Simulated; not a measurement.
Run report: HgI, single-point calculation

- system: HgI (I4/mmm, 4 atoms in the cell)
- method: DFT, r2SCAN, plane waves, PAW

The structure derives from an entry of the Crystallography Open Database. The run did not end well. The geometry comes from this level: r2scan-rvv10. Figures and captions count atoms from 1; the log counts them from 0 in places.

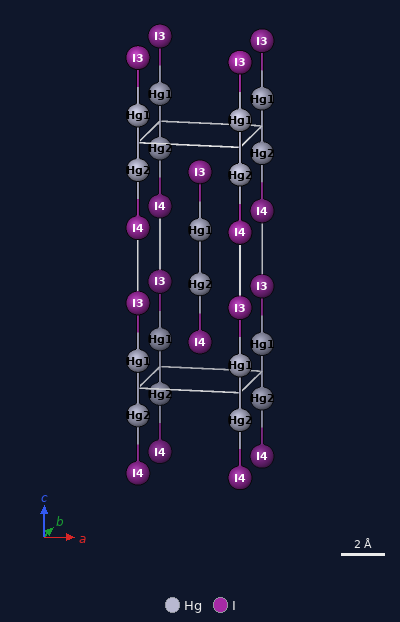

Fig. 1: The structure as given in the input (ball-and-stick view of the cell 2 times as large as that of the calculation, set on its symmetry axes, seen slightly off an axis; atoms are numbered from 1 in the order of the input).

The input:
```yaml
crystal:
  lattice:
    - [-2.4450441633, 2.4450441633, 5.8763562433]
    - [2.4450441633, -2.4450441633, 5.8763562433]
    - [2.4450441633, 2.4450441633, -5.8763562433]
  atoms:
    - { symbol: Hg, position: [0.1111498563, 0.1111498563, 0.0] }
    - { symbol: Hg, position: [0.8888501437, 0.8888501437, 0.0] }
    - { symbol: I, position: [0.3466947054, 0.3466947054, 0.0] }
    - { symbol: I, position: [0.6533052946, 0.6533052946, 0.0] }
kpoints:
  mp_grid: { grid: [6, 6, 6] }
hamiltonian:
  xc: r2scan
scf:
  occupations: { method: fixed }
dielectric: {}
```

Launch command:
```bash
dft run input.yaml --threads 2 --pin off --max-ram 2211MiB --backend cpu --events-out ev --progress --plain --runs-dir out
```

What the program printed:
```
Engine: dft, aarch64-unknown-linux-gnu
Pseudopotentials: kind: paw
Pseudopotential: Hg, paw, valence charge 20, recommended cutoff 500 eV (meta_gga), Hg.paw
Pseudopotential: I, paw, valence charge 17, recommended cutoff 500 eV (meta_gga), I.paw
Functional definition: r2SCAN
  parameter k0 = 0.174
  parameter k1 = 0.065
  parameter a1 = 4.9479
  exchange = r2scan_x(k0 = k0, k1 = k1, a1 = a1)
  correlation = r2scan_c
Crystal: 4 atoms, lattice volume = 140.521 Å³
Basis set: ecut = 500 eV, 3573 PW (Γ), exchange–correlation on 200×200×200 points (64 copies of the dense FFT grid, shifted against one another)
Bands: 45, of which v1, the nominal top of the filled ones, is band 37 counted from 1 (36 counted from 0)
Symmetry: 16 space group operations
k-points: 68 of 216 (irreducible under 2 space group operations, time reversal used)
Non-local potential: Hg, projectors of the file, l = 0: 3, l = 1: 2, l = 2: 2, l = 3: 1
Non-local potential: I, projectors of the file, l = 0: 2, l = 1: 2, l = 2: 2, l = 3: 2
PAW form: soft (Blöchl's): semilocal exchange-correlation on the pseudo side does not see the compensation charge
PAW frozen core: Hg, regenerated for the run's functional (the file was generated under x = pbe(κ = 0.804, μ = 0.2195149727645171), c = pbe(β = 0.06672455060314922))
PAW frozen core: I, regenerated for the run's functional (the file was generated under x = pbe(κ = 0.804, μ = 0.2195149727645171), c = pbe(β = 0.06672455060314922))
PAW one-centre angular grid: Hg, 590 points (default); XC on 160 Gauss nodes
PAW one-centre angular grid: I, 590 points (default); XC on 160 Gauss nodes
Initial density: superposition of atomic densities (neutral atoms: chi_scale 0, normalization atom), corrected by the library's trained network
Initial wavefunctions: pseudopotential atomic-orbital guess
Functional: x = r2scan, c = r2scan; τ floored in thin density (d = 2e-4 eV/Å³)
SCF iter   1: F=—  HF=-42712.937836 eV  |F-HF|=—  |Δ(HF+E_count)|=         —  Δρ=5.71e-3  dr2=3.02e-2  dr2_τ=2.84e-2  ethr=1.77e-3  ⟨swp⟩=5.2  Hψ=10468  notcnv=0  defer=389
preconditioner: auto → Resta (q_TF=auto, 2.452 Å⁻¹)  ε∞=3.9  [insulator: Δε(μ)=1.752 eV  Ē_g=11.373 eV  n_scr=32 (ndim 8)  ℏωp=19.3 eV  f_vac=0.118  ε∞_Penn≈3.9]
SCF iter   2: F=—  HF=-42712.942271 eV  |F-HF|=—  |Δ(HF+E_count)|=   4.44e-3  Δρ=2.71e-3  dr2=4.80e-3  dr2_τ=1.25e-3  ethr=4.08e-5  ⟨swp⟩=3.0  Hψ=5126  notcnv=0  defer=406
SCF iter   3: F=—  HF=-42712.943454 eV  |F-HF|=—  |Δ(HF+E_count)|=   1.18e-3  Δρ=7.89e-4  dr2=5.55e-4  dr2_τ=2.61e-5  ethr=6.48e-6  ⟨swp⟩=2.7  Hψ=4266  notcnv=0  defer=406
SCF iter   4: F=—  HF=-42712.943712 eV  |F-HF|=—  |Δ(HF+E_count)|=   2.59e-4  Δρ=1.33e-4  dr2=2.02e-5  dr2_τ=2.48e-6  ethr=7.49e-7  ⟨swp⟩=2.0  Hψ=4342  notcnv=0  defer=407
SCF iter   5: F=—  HF=-42712.943722 eV  |F-HF|=—  |Δ(HF+E_count)|=   9.83e-6  Δρ=4.99e-5  dr2=2.14e-6  dr2_τ=1.98e-7  ethr=2.73e-8  ⟨swp⟩=2.0  Hψ=4886  notcnv=0  defer=403
SCF iter   6: F=—  HF=-42712.943665 eV  |F-HF|=—  |Δ(HF+E_count)|=   5.72e-5  Δρ=7.38e-6  dr2=7.89e-8  dr2_τ=9.06e-9  ethr=2.89e-9  ⟨swp⟩=2.0  Hψ=4209  notcnv=0  defer=397
SCF iter   7: F=—  HF=-42712.943665 eV  |F-HF|=—  |Δ(HF+E_count)|=   7.95e-8  Δρ=2.06e-6  dr2=6.72e-9  dr2_τ=2.79e-10  ethr=1.07e-10  ⟨swp⟩=2.0  Hψ=4888  notcnv=0  defer=397
SCF iter   8: F=—  HF=-42712.943665 eV  |F-HF|=—  |Δ(HF+E_count)|=   7.92e-9  Δρ=4.05e-7  dr2=3.22e-10  dr2_τ=4.52e-11  ethr=9.08e-12  ⟨swp⟩=2.0  Hψ=4206  notcnv=0  defer=397
SCF iter   9: F=-42712.943665 eV  HF=-42712.943665 eV  |F-HF|=7.28e-12  |Δ(HF+E_count)|=  1.60e-10  Δρ=1.22e-7  dr2=2.13e-11  dr2_τ=1.03e-12  ethr=1.00e-12  ⟨swp⟩=12.6  Hψ=14251  notcnv=0
SCF 1 converged in 9 iterations: F = -42712.943665 eV  dr2 = 2.13e-11
  greatest PAW one-centre occupation: 1.001 electrons in one spin orbital (limit 2), on the Hg atom at site 1 (counted from 0), in its partial waves of l = 0
```

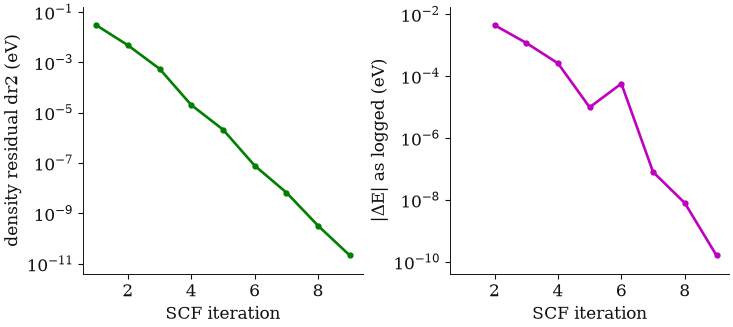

Fig. 2: Convergence of the self-consistent field: density residual dr2 and size of the energy change against the SCF iteration. The run ended after 9 iterations.

```
NSCF: frozen V_eff on 3 k-points
DFPT response loops at Γ: preconditioner auto → Resta (q_TF=auto, 2.452 Å⁻¹)  ε∞=5.8 (no band partly filled); β = 1.00, the filter's whole step (`scf.mixing.beta` (0.50) is not read by the response loops at its default; to damp them type it under 1.00, their step now; it binds the ground state too); Broyden in place of MSR1
WARN: field response: the 6×6×6 k-mesh looks too coarse for the field response at k = (0.3333, 0.3333, -0.3333), direct gap 2.199 eV: take ε∞, Z* and everything formed from them as unconverged in the mesh. The response there varies over an interband length of 3.34 Å as this mesh's differences read it, which a coarse mesh reads short; the mesh's real-space period, 40.9 Å, is under 14 times that, 46.7 Å: for the points inside a basis there was no room: the run's memory limit does not hold the making of the basis; else type a denser kpoints.mp_grid, and compare
```

What the run reported:

| quantity | value |
| --- | --- |
| outcome | stopped at the time limit |
| space group (tolerance 0.01 Å) | I4/mmm (139) |
| hardware | 2 threads of an Arm (aarch64) CPU, shared host |
| wall time | 6.3 min (CPU time 12 min) |
| peak memory | 1.7 GiB |

What went wrong:

The run was cut off by its time limit, so the output is incomplete. Notes on the run: the k-point mesh is coarse for the field response.
